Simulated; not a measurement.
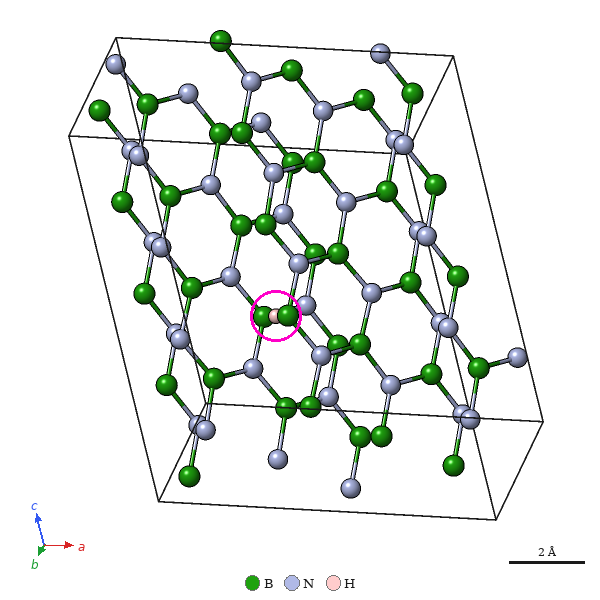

Drawn in the ball-and-stick manner and seen from a general direction. One supercell is framed, with atoms on its boundary repeated. The host is BN, in a cell of 64 sites, and the cell carries a charge of -1. A ring marks the defect's site.

> Which defect is modelled here, and what are its neighbours?

An interstitial hydrogen atom. It has no bonds drawn to it.

The atoms were relaxed in the host's cell with the program, DFT PBE, scalar-relativistic, plane waves, PAW.

The PBE relaxation behind this (65 atoms in its input) took 20 s of wall time on 4 threads of Arm Neoverse V1, with a peak memory of 0.83 GiB. The machine was shared with other jobs. The program was a development build.
